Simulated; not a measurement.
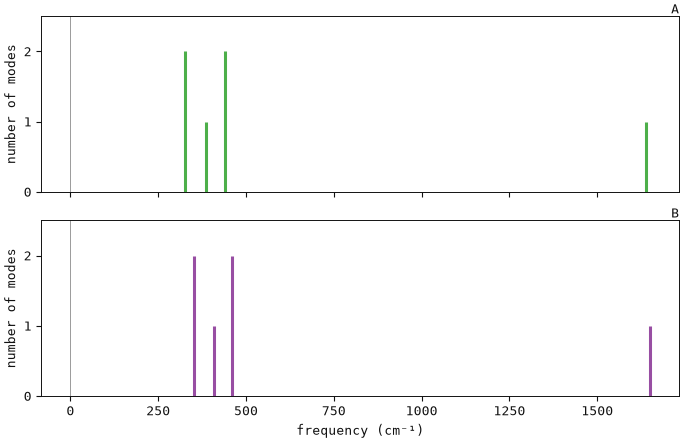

The figure compares two calculations of the zone-centre optical phonon frequencies (the three acoustic modes are left out). The first is for YC₂, space group I4/mmm (No. 139).

Cell as given: a = 4.026 Å, b = 4.026 Å, c = 4.026 Å, α = 126.04°, β = 126.04°, γ = 79.82°; 3 atoms.

Method: harmonic phonon frequencies at the zone centre with atoms at rest in the given cell, without the long-range term of polar modes, the three translations left out, imaginary frequencies are negative; plane waves with PAW datasets, Γ-centred k mesh. Level: PBEsol, no spin polarisation.

- wave cutoff: 420 eV
- k mesh: 16×16×16
- occupations: Fermi–Dirac
- smearing width: 0.15 eV
- volume relative to the relaxed cell: 1.02
- phonon method: linear response

In the second, the cell is compressed by 3.9 % in volume, to 13.20 Å³/atom.

**Which of A and B is the second calculation, and what did the change do?**

B. The highest mode rises from 1639.3 to 1650.5 cm⁻¹ (+0.7 %) and the lowest optical mode rises from 325.2 to 351.6 cm⁻¹ (+8.1 %). The shift of the highest mode amounts to a Grüneisen parameter of 0.17.

For both, limits of the calculation: metal sensitive to the k mesh.

Timing: of two timed runs behind this (PBEsol phonon), the shorter needed 2.5 min of wall time and the longer 2.6 min, on one thread of Arm Neoverse V2. Launch command: `dft run input.yaml --threads 1 --pin off --max-ram 3072MiB --backend cpu --events-out ev --progress --plain --runs-dir out`. The hosts were shared, so the times are rough. The program was a development build.
